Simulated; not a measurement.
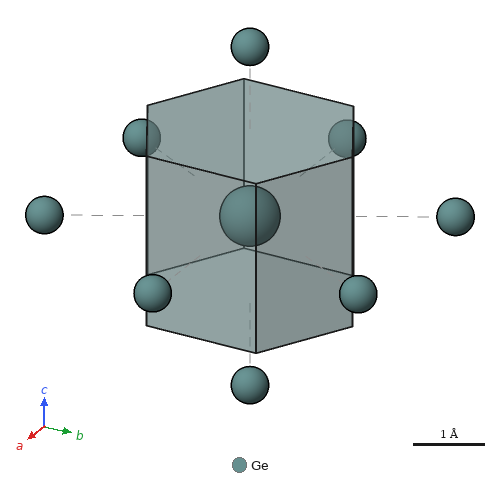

The polyhedron is the computed Voronoi (Dirichlet) cell of the central atom: each face lies in the plane that bisects the line to a neighbour. Central atom: Ge (2b) in Ge; faces take the colour of the neighbour behind them. The structure is a calculation's input; it may be strained or unrelaxed.

Ge, space group Cmmm (No. 65), a = 2.817 Å, b = 5.118 Å, c = 2.688 Å, α = 90.00°, β = 90.00°, γ = 90.00°

```tsv
site	Wyckoff	x	y	z
Ge	2b	0.5000	0.0000	0.0000
```

Q: What is the volume of this Voronoi cell?

A: 19.4 Å³, equal to the mean volume per atom.

Q: Give the Voronoi index ⟨n3,n4,n5,n6,…⟩ (numbers of faces with 3, 4, 5, 6 … edges).

A: 8 faces, index ⟨0,6,0,2⟩: topologically a hexagonal prism.

Q: Tabulate the neighbours by distance and solid angle.

A:
```
neighbour  faces  distance (Å)  solid angle (% of sphere)
       Ge      2          2.69                       33.6
       Ge      2          2.82                       24.1
       Ge      4          2.92                       42.3
```

Time and hardware: the PBE single point behind this (2 atoms in its input) took 8.1 s on one thread of Arm Neoverse V2, with a peak memory of 0.4 GiB. The host was shared with other jobs. The program was a development build.
